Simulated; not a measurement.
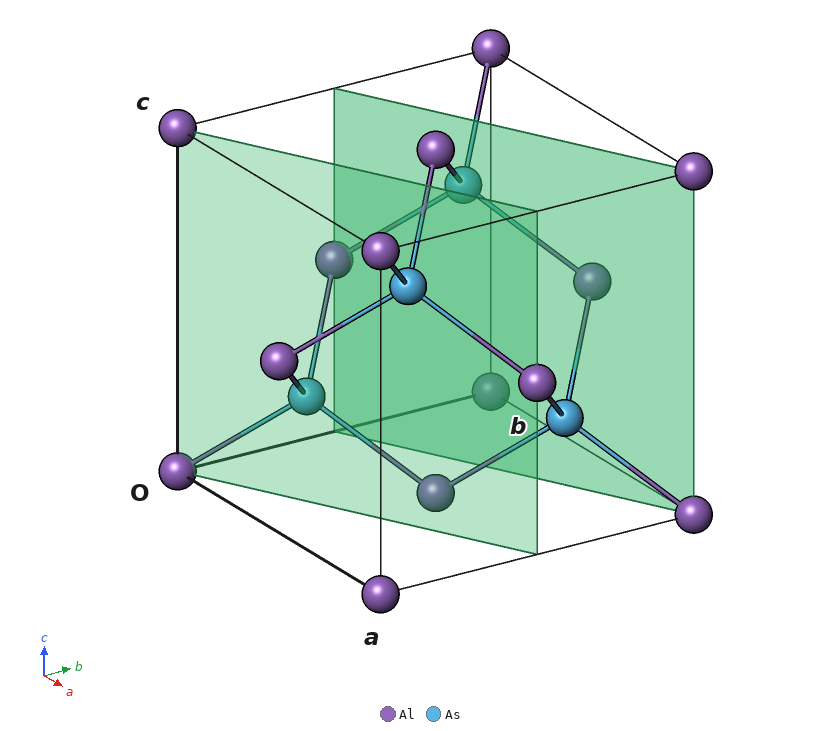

For AlAs, coordinates from a relaxation (final pressure about 50 GPa) with DFT LDA, scalar-relativistic, plane waves, PAW: every member of one family of equally spaced planes, hx + ky + lz = a whole number, that cuts the unit cell is shaded (one member passes through the origin O). The drawing is computed from the coordinates (standard cell, symmetry found to 0.002 Å).

a = 5.036 Å, b = 5.036 Å, c = 5.036 Å, α = 90.00°, β = 90.00°, γ = 90.00°.

Index the planes.

Answer. (1 −2 0); the opposite sign names the same planes. The member next to the origin meets the axes a at 1, b at −1/2, c never.

What is the spacing?

Answer. d = 2.252 Å.

Which atoms of the cell lie in these planes (within 0.03 Å)?

Answer. 2 of the 4 Al.

The space group is F-43m, No. 216. How many reflections hkl are equivalent to this one (itself included), and does it occur?

Answer. 24 reflections are equivalent in the Laue class m-3m. The reflection is systematically absent, by the centring.

Timing: the LDA cell relaxation behind this (2 atoms in its input) needed 16 s on one thread of Arm Neoverse N1. Launch command: `dft run input.yaml --threads 1 --pin off --max-ram 1228MiB --backend cpu --events-out ev --progress --plain --runs-dir out`. The host was shared, so the time is rough. The program was a development build.
